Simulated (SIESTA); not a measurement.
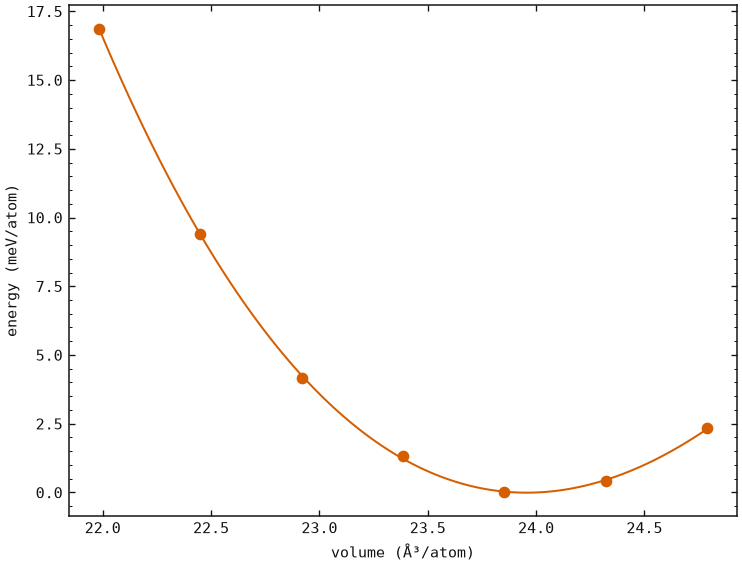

The plot gives the computed energy against volume for Na₂S, space group Fm-3m (No. 225).

Starting cell:
```cif
data_structure
_symmetry_space_group_name_H-M 'P 1'
_symmetry_Int_Tables_number 1
_cell_length_a 4.6294
_cell_length_b 4.6294
_cell_length_c 4.6294
_cell_angle_alpha 60.000
_cell_angle_beta 60.000
_cell_angle_gamma 60.000
_cell_volume 70.16
loop_
_atom_site_label
_atom_site_type_symbol
_atom_site_fract_x
_atom_site_fract_y
_atom_site_fract_z
_atom_site_occupancy
S1 S 0.00000 0.00000 0.00000 1
Na1 Na 0.75000 0.75000 0.75000 1
Na2 Na 0.25000 0.25000 0.25000 1
```

Calculation (SIESTA 5.4.2): DFT in numerical atomic orbitals with pseudopotentials, no spin polarisation; energies at scaled volumes of the given cell, shape and fractions fixed, counted from the fit's minimum, third-order Birch-Murnaghan fit. Level: PBE.

```
         setting                                                                     value
          k mesh                                                                     7×7×7
     occupations                                                               Fermi–Dirac
  smearing width                                                                   0.05 eV
      potentials  PseudoDojo 0.4 standard, converted to PSML, two zetas on semicore shells
program settings                                             basis DZP, mesh cutoff 800 Ry
```

From this curve and the settings, what does the calculation give for the pressure at the same points?

The pressure falls from 2.97 GPa at volume 21.98 Å³/atom to −0.88 GPa at 24.79 Å³/atom, and changes sign near 23.97 Å³/atom.

```csv
volume (Å³/atom),pressure (GPa)
21.98,2.97
22.45,2.16
22.92,1.44
23.39,0.76
23.85,0.14
24.32,-0.41
24.79,-0.88
```

Note: mulliken charges mean little with such far-reaching orbitals.

Run time: the PBE equation of state behind this (3 atoms in its input) took 5.4 min of wall time on one thread of Arm Neoverse V1. The host was shared with other jobs, which can slow a run.
